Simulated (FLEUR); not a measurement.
## CuO: 5 runs along one coordinate

System: CuO (P4/mmm, 6 atoms in the cell).
Method: Kohn-Sham DFT of a periodic cell, LDA, all-electron, no spin polarisation (FLEUR MaX-R8.1 (later development tree)).

The 5 runs differ only in the geometry, by an even scaling of the cell at fixed fractional positions. The structure derives from a Materials Project entry.

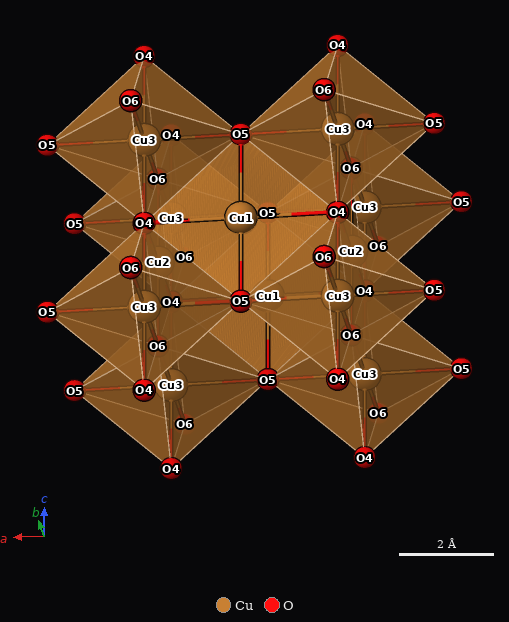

Figure 1. The structure of run 3 (polyhedral view of the cell of the calculation, seen at an oblique angle; polyhedra are completed across the faces of the cell; atoms are numbered from 1 in the order of the input). An atom can appear more than once, as a periodic image.

## Input of run 3
```
<?xml version="1.0" encoding="UTF-8" standalone="no"?>
<fleurInput fleurInputVersion="0.39">
   <comment>
      CuO                                                                                                 
   </comment>
   <calculationSetup>
      <cutoffs Kmax="5.24" Gmax="16.2" GmaxXC="16.2" numbands="0"/>
      <scfLoop itmax="60" minDistance="0.00001" maxIterBroyd="15" imix="Anderson" alpha="0.05" precondParam="0.0" spinf="2.0" sdNocoIR="T"/>
      <coreElectrons ctail="T" frcor="F" kcrel="0" coretail_lmax="0"/>
      <xcFunctional name="vwn" relativisticCorrections="F"/>
      <magnetism jspins="1"/>
      <soc l_soc="F" theta="0.0" phi="0.0" spav="F"/>
      <expertModes spex="0" secvar="F"/>
      <geometryOptimization l_f="F" forcealpha="1.0" forcemix="BFGS" epsdisp="0.00001" epsforce="0.00001"/>
      <ldaU l_linMix="F" mixParam="0.05" spinf="1.0"/>
   </calculationSetup>
   <cell>
      <bzIntegration valenceElectrons="75.0" mode="hist" fermiSmearingEnergy="0.00183747">
         <kPointListSelection listName="default-1"/>
         <!-- k-points included here -->
         <xi:include xmlns:xi="http://www.w3.org/2001/XInclude" href="kpts.xml"> </xi:include>
      </bzIntegration>
      <!-- symmetry operations included here -->
      <xi:include xmlns:xi="http://www.w3.org/2001/XInclude" href="sym.xml"> </xi:include>
      <bulkLattice scale="1.0000000000">
         <bravaisMatrix>
            <row-1>    7.8630313517147492     0.0000000000000000     0.0000000000000000</row-1>
            <row-2>    0.0000000000000000     7.8630313517147492     0.0000000000000000</row-2>
            <row-3>    0.0000000000000000     0.0000000000000000     7.3465805402183175</row-3>
         </bravaisMatrix>
      </bulkLattice>
   </cell>
   <atomSpecies>
      <species name="Copper (Cu)" element="Cu" atomicNumber="29">
         <mtSphere radius="1.87" gridPoints="639" logIncrement="0.019"/>
         <atomicCutoffs lmax="8" lnonsphr="8"/>
         <electronConfig flipSpins="F">
            <coreConfig>(1s1/2) (2s1/2) (2p1/2) (2p3/2)</coreConfig>
            <valenceConfig>(3s1/2) (3p1/2) (3p3/2) (4s1/2) (3d3/2) (3d5/2)</valenceConfig>
            <stateOccupation state="(4s1/2)" spinUp="0.500000" spinDown="0.500000"/>
         </electronConfig>
         <energyParameters s="4" p="4" d="3" f="4"/>
         <lo type="SCLO" l="0" n="3" eDeriv="0"/>
         <lo type="SCLO" l="1" n="3" eDeriv="0"/>
         <lo type="SCLO" l="1" n="3" eDeriv="1"/>
         <lo type="SCLO" l="2" n="3" eDeriv="2"/>
         <lo type="SCLO" l="3" n="4" eDeriv="2"/>
      </species>
      <species name="Oxygen (O)" element="O" atomicNumber="8">
         <mtSphere radius="1.43" gridPoints="487" logIncrement="0.022"/>
         <atomicCutoffs lmax="8" lnonsphr="8"/>
         <electronConfig flipSpins="F">
            <coreConfig>(1s1/2)</coreConfig>
            <valenceConfig>(2s1/2) (2p1/2) (2p3/2)</valenceConfig>
            <stateOccupation state="(2p1/2)" spinUp="0.666667" spinDown="0.666667"/>
            <stateOccupation state="(2p3/2)" spinUp="1.333333" spinDown="1.333333"/>
         </electronConfig>
         <energyParameters s="2" p="2" d="3" f="4"/>
         <lo type="SCLO" l="0" n="2" eDeriv="2"/>
         <lo type="SCLO" l="1" n="2" eDeriv="2"/>
         <lo type="SCLO" l="2" n="3" eDeriv="2"/>
      </species>
   </atomSpecies>
   <atomGroups>
      <atomGroup species="Copper (Cu)">
         <relPos label="                   1">1.000/2.000 .0000000000 1.000/2.000</relPos>
         <relPos label="                   2">.0000000000 1.000/2.000 1.000/2.000</relPos>
         <force calculate="T" relaxXYZ="TTT"/>
      </atomGroup>
      <atomGroup species="Copper (Cu)">
         <relPos label="                   3">.0000000000 .0000000000 .0000000000</relPos>
         <force calculate="T" relaxXYZ="TTT"/>
      </atomGroup>
      <atomGroup species="Oxygen (O)">
         <relPos label="                   4">.0000000000 .0000000000 1.000/2.000</relPos>
         <force calculate="T" relaxXYZ="TTT"/>
      </atomGroup>
      <atomGroup species="Oxygen (O)">
         <relPos label="                   5">1.000/2.000 .0000000000 .0000000000</relPos>
         <relPos label="                   6">.0000000000 1.000/2.000 .0000000000</relPos>
         <force calculate="T" relaxXYZ="TTT"/>
      </atomGroup>
   </atomGroups>
   <output dos="F" band="F" slice="F">
      <checks vchk="F" cdinf="F"/>
      <bandDOS minEnergy="-.5*Htr" maxEnergy="0.5*Htr" sigma="0.015" storeEVData="T"/>
      <vacuumDOS vacdos="F" integ="F" star="F" nstars="0" locx1="0.0" locy1="0.0" locx2="0.0" locy2="0.0" nstm="0" tworkf="0.0"/>
      <unfoldingBand unfoldBand="F" supercellX="1" supercellY="1" supercellZ="1"/>
      <plotting iplot="0" polar="F">
         <plot TwoD="T" vec1="  1.0  0.0  0.0" vec2="  0.0  1.0  0.0" vec3="  0.0  0.0  1.0" zero="  0.0  0.0  0.0" file="plot"/>
      </plotting>
      <chargeDensitySlicing numkpt="0" minEigenval="0.0" maxEigenval="0.0" nnne="0" pallst="F"/>
      <specialOutput eonly="F"/>
      <moessbauerParams electricFieldGradient="T" isomerShift="T" coreHyperfine="T" valenceHyperfine="T"/>
      <magneticCircularDichroism mcd="F" energyLo="-10.0" energyUp="0.0"/>
   </output>
  <!-- We include the file relax.xml here to enable relaxations (see documentation) -->
  <xi:include xmlns:xi="http://www.w3.org/2001/XInclude" href="relax.xml"> <xi:fallback/> </xi:include>
</fleurInput>
```

Command:
```bash
inpgen -f crystal.txt -profile fastHighL; fleur_MPI
```

Run 4 has the same physical settings and fractional positions; its lattice vectors (Å) are:
```
   4.215692    0.000000    0.000000
   0.000000    4.215692    0.000000
   0.000000    0.000000    3.938802
```

## Results, with one run withheld

```csv
run,volume per atom (Å³),"free energy per atom, from the lowest run given (meV)"
1,10.545,0.00
2,10.769,5.75
3,11.218,30.37
4,11.667,?
5,11.891,92.97
```

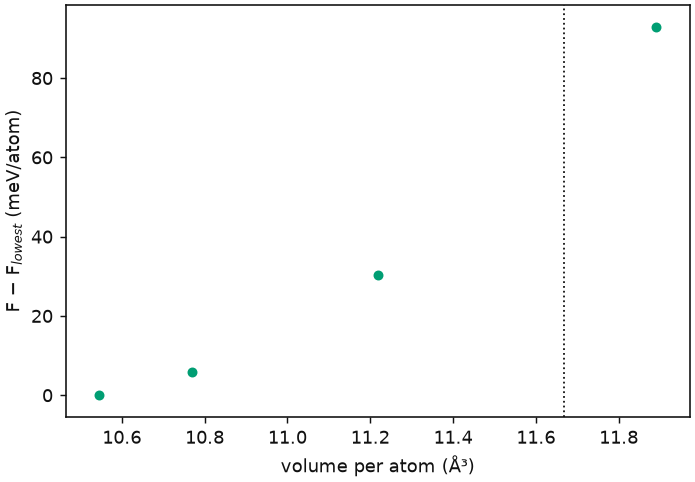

Figure 2. Free energy per atom of the runs given; the dotted line marks run 4.

What should run 4 give?

A quadratic polynomial in V^(−2/3) (the Birch–Murnaghan form), fitted to the 4 runs given, misses them by at most 0.06 meV per atom. With x = V^(−2/3) − 0.20113 Å⁻², it reads F = 21.516 − 5130.6 x + 2.8908e+05 x² (meV per atom). At run 4 it gives 69.15 meV per atom, and the run itself gives 69.17. The fit has no minimum inside this range.

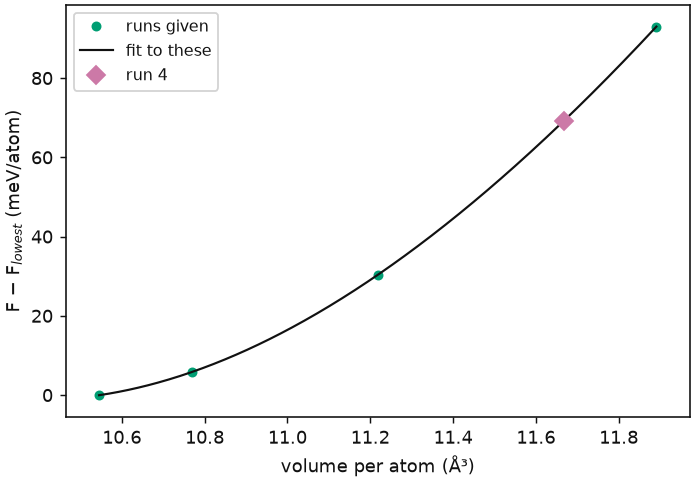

Figure 3. The fit and the withheld run.

## Output (run 4)
```
Welcome to FLEUR        (www.flapw.de)
      MaX-Release 8.1          (www.max-centre.eu)

 ========== k-point set info ==========
 Selected k-point list: default-1
 k-point list type: mesh
 7 x 7 x 7
 Number of k points: 40

 ------------Calculation Setup---------------------------
 Number of MPI-tasks      :            1
 Number of PE/node        :            1
 Number of OMP-threads    :            1
 Most efficient MPI parallelization for:
           1           2           4           5           8          10          20          40
 Additional eigenvalue parallelization possible
 Number of basis functions:         1386
 Approximate size of matrices (H+S) per k-point:         0.029 GB
 --------------------------------------------------------

 Iteration:     1   Distance:      46.10906306 me/bohr^3

 Iteration:     2   Distance:      34.67347300 me/bohr^3

 Iteration:     3   Distance:      14.18042911 me/bohr^3

 Iteration:     4   Distance:      12.20559504 me/bohr^3

 Iteration:     5   Distance:       5.31595581 me/bohr^3

 Iteration:     6   Distance:       4.44514101 me/bohr^3

 Iteration:     7   Distance:       2.06976212 me/bohr^3

 Iteration:     8   Distance:       1.92600930 me/bohr^3

 Iteration:     9   Distance:       1.65066454 me/bohr^3

 Iteration:    10   Distance:       0.85396915 me/bohr^3

 Iteration:    11   Distance:       0.94669784 me/bohr^3

 Iteration:    12   Distance:       0.19463444 me/bohr^3

 Iteration:    13   Distance:       0.24320047 me/bohr^3

 Iteration:    14   Distance:       0.03153185 me/bohr^3

 Iteration:    15   Distance:       0.03777805 me/bohr^3

 Iteration:    16   Distance:       0.02765717 me/bohr^3

 Iteration:    17   Distance:       0.01604968 me/bohr^3

 Iteration:    18   Distance:       0.01062472 me/bohr^3

 Iteration:    19   Distance:       0.00209657 me/bohr^3

 Iteration:    20   Distance:       0.00106079 me/bohr^3

 Iteration:    21   Distance:       0.00086733 me/bohr^3

 Iteration:    22   Distance:       0.00054832 me/bohr^3

 Iteration:    23   Distance:       0.00007476 me/bohr^3

 Iteration:    24   Distance:       0.00001776 me/bohr^3

 Iteration:    25   Distance:       0.00001728 me/bohr^3

 Iteration:    26   Distance:       0.00000192 me/bohr^3

 ********************************************************************
 Run finished successfully
 Stop message:
   all done
 ********************************************************************
```

Notes: The run has no spin polarisation, so a magnetic state may lie lower.

Timing: 5 timed runs behind this (LDA equation of state; inputs of 6 atoms) took 15 to 20 min of wall time each (median 17 min), on one thread of Arm Neoverse V1. The hosts were shared, so the times are rough.
